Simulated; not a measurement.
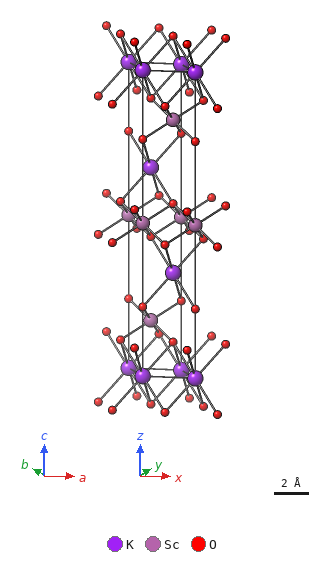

A scan of a crystal of KScO2 (R-3m): the cell is strained equally along x and y and separately along z, with the atoms kept at their fractional coordinates. x, y and z are the Cartesian axes of the input. The picture shows the reference cell. A ball-and-stick model of the conventional cell (3 times the calculation's cell), seen slightly off an axis. Lengths and directions refer to the drawn axes.

Computed with DFT LDA, scalar-relativistic, plane waves, PAW. (plane-wave cutoff 420 eV; k-point mesh 9 × 9 × 9; occupations gaussian; smearing width 0.05 eV; no spin polarisation). Energies (free energies at the smearing named) are counted from the cell as listed in its source, which wasn't relaxed.

The input:
```yaml
crystal:
  lattice:
    - [1.6106128469, 0.9298877607, 6.107812312]
    - [-1.6106128469, 0.9298877607, 6.107812312]
    - [0.0, -1.8597755215, 6.107812312]
  atoms:
    - { symbol: K, position: [0.0, 0.0, 0.0] }
    - { symbol: Sc, position: [0.5, 0.5, 0.5] }
    - { symbol: O, position: [0.77382971, 0.77382971, 0.77382971] }
    - { symbol: O, position: [0.22617029, 0.22617029, 0.22617029] }
basis:
  ecutwfc: 420
kpoints:
  mp_grid: { grid: [9, 9, 9] }
hamiltonian:
  xc: lda
scf:
  occupations: { method: gaussian, width: 0.05 }
output:
  forces: true
  stress: true
  eigenvalues: true
```

Q: Predict the energy profile on a grid with rows −0.080, −0.040, 0.000, 0.040, 0.080 and columns −0.080, −0.040, 0.000, 0.040, 0.080 (strain along x and y; strain along z).

A: Rows: strain along x and y; columns: strain along z; values in meV/atom.

|  | −0.080 | −0.040 | 0.000 | 0.040 | 0.080 |
| --- | --- | --- | --- | --- | --- |
| −0.080 | 220 | 137 | 101 | 105 | 146 |
| −0.040 | 56 | 6 | −4 | 21 | 75 |
| 0.000 | 15 | −9 | 0 | 38 | 102 |
| 0.040 | 65 | 61 | 84 | 131 | 200 |
| 0.080 | 183 | 194 | 227 | 280 | 352 |

In pairs of (strain along x and y; strain along z): the lowest computed point lies at (0.000, −0.040) (−9 meV/atom), the highest at (0.080, 0.080) (352 meV/atom). The valley is tilted: raising the in-plane strain is made harder by raising the strain along z. Over the ranges scanned the energy rises more along the first axis, the in-plane strain. The pressure runs from −21.1 GPa at (0.080, 0.080) to 39.9 GPa at (−0.080, −0.080).

As a map, interpolated between the computed points (dots):

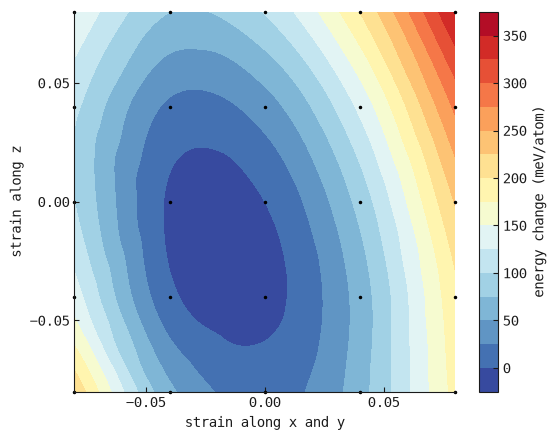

Time and hardware: 25 of the runs behind this (LDA single point; inputs of 4 atoms) took 2.1 to 3.3 s of wall time each (median 2.6 s), on one thread (processor not recorded). The program was a development build.
